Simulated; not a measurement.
System: CsCl-type CuZn, space group Pm-3m, 2 atoms in the cell.

Space group Pm-3m (No. 221). a = 2.945 Å, b = 2.945 Å, c = 2.945 Å, α = 90.00°, β = 90.00°, γ = 90.00°
```csv
atom,site,symmetry,x,y,z
Zn,1b,m-3m,0.5000,0.5000,0.5000
Cu,1a,m-3m,0.0000,0.0000,0.0000
```

Computed with an electronic-structure code: PBEsol, all-electron LAPW, non-relativistic, no spin polarisation, no spin-orbit coupling, 9×9×9 k mesh, Fermi-Dirac smearing of 0.05 eV.

What will the band structure look like? The path is Γ–X–M–Γ–R–X.

A metal: 2 bands cross the Fermi level along this path. Bands cross the Fermi level on Γ–X, M–Γ, Γ–R and R–X, and not on X–M. At R the nearest levels lie 2.63 eV below and 4.22 eV above the Fermi level.

Bands are joined in order of energy, so crossings between the computed points show as kinks or gaps.

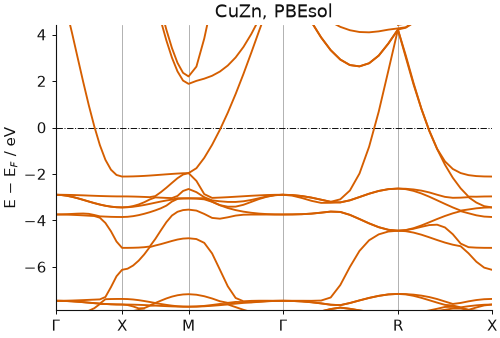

Band structure. Energies are counted from the Fermi level.

Timing: the PBEsol band structure behind this (2 atoms in its input) took 11 s on one thread of Arm Neoverse V2, with a peak memory of 0.29 GiB. The host was shared, so the time is rough. The program was a development build.
